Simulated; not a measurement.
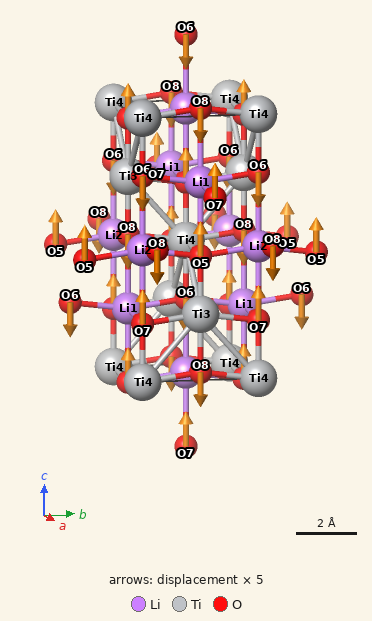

A relaxation of crystalline LiTiO2 (a generated structure, set up in I4_1/amd) (coarse preliminary run). The starting structure is drawn; orange arrows show the displacements (the part carried along by the change of the cell is left out), 5 times their true length.

The picture is a ball-and-stick view of the conventional cell (2 times the calculation's cell), seen slightly off an axis. Lengths and directions refer to the drawn axes.

Method: DFT PBE, scalar-relativistic, plane waves, PAW. Settings: plane-wave cutoff 420 eV; k-point mesh 6 × 6 × 6; occupations gaussian; smearing width 0.1 eV; collinear spin; cell and atoms relaxed; force threshold 0.04 eV/Å; at most 70 steps.

Question: What did the optimiser do to the structure, and how much energy did it gain?

Answer: The energy falls by 114 meV per atom in 4 accepted moves (5 points after the start). Largest force component: 1.7 eV/Å at the start, 0.022 eV/Å at the end. The pressure goes from 10.57 to −0.15 GPa. The SCF was repeated once at an unchanged geometry on a basis and grid sized afresh for the cell, which shifted the energy by 0.6 meV per atom at most. The largest moves relative to the cell, 0.24 Å, are those of O5, O6, O7 and O8. O5 goes along +c. Li and Ti stay in place. The drawn cell changes as follows: a = b 4.030 → 4.068 Å (+0.9 %), c 8.996 → 8.514 Å (−5.4 %); the volume changes by −3.6 %. Some distances before and after: Li1–O5 2.517 → 2.142 Å, Ti3–O5 1.981 → 2.115 Å, Ti3–Ti4 3.020 → 2.944 Å, Li1–Ti3 2.850 → 2.877 Å. Among the angles between lasting bonds that change: Li1–O7–Li1 164.8° → 179.2°, Ti3–O7–Ti3 164.8° → 179.2°, O5–Li2–O5 164.8° → 179.2°. The space group stays I4_1/amd (No. 141). The program noted that the starting moments weren't kept. The run took 68 s on 1 thread of AMD EPYC 7R32 (Zen 2), on a shared host, peak memory 0.5 GiB.
